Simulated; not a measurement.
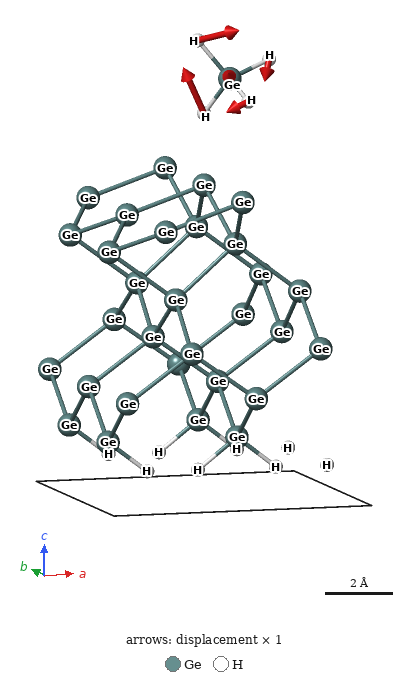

This is a constrained relaxation of a slab of composition Ge$_{25}$H$_{12}$ (cut from the Fd-3m phase). The starting structure is drawn; red arrows show the displacements, at their true length.

The picture is a ball-and-stick view of the cell of the calculation, outlined in the plane, without the vacuum (origin shifted), seen slightly off an axis.

Case: 1 GeH4 a cell, flat, over a top Ge site. The slab is the (1 0 0) face of Ge with GeH4 on it. 12 atoms are held fixed.

The calculation used DFT PBE+D3(BJ), scalar-relativistic, plane waves, PAW. Set-up: plane-wave cutoff 420 eV; k-point mesh 3 × 3 × 1; occupations gaussian; smearing width 0.1 eV; no spin polarisation; dipole correction; atoms relaxed in a fixed cell; force threshold 0.04 eV/Å; at most 100 steps.

Atoms of which element are displaced furthest, and by how much?

Hydrogen: up to 1.65 Å, against 0.54 Å for germanium.

What did the optimiser do to the structure, and how much energy did it gain?

The atom that moves furthest is an H atom (1.65 Å at 28° to the normal (+c side)). Largest moves by element: H 1.65 Å, Ge 0.54 Å. The cell stays as it was. Among the contacts that change: Ge–H 1.550 → 1.537 Å, Ge–Ge 2.580 → 2.586 Å. The energy falls by 0.325 eV per cell of the calculation in 22 accepted moves (23 points after the start). Largest force component left free by the constraints: 0.84 eV/Å at the start, 0.011 eV/Å at the end. The line search rejected the trial step at point 22 of the run, counted from 0. The forces were under the threshold at step 5 (counted from 0), but the run went on from there.

Limits of the set-up: the periodic images lie only 8.1 Å apart, so the values are limited by the cell's size.

Time and hardware: the PBE+D3(BJ) relaxation behind this (37 atoms in its input) needed 7.4 min of wall time on 8 threads of Intel Xeon 6975P-C (Granite Rapids), with a peak memory of 7.7 GiB. Launch command: `dft run input.yaml --threads 8 --pin off --max-ram 20480MiB --backend cpu --events-out ev --progress --plain --runs-dir out`. The host was shared, so the time is rough. The program was a development build.
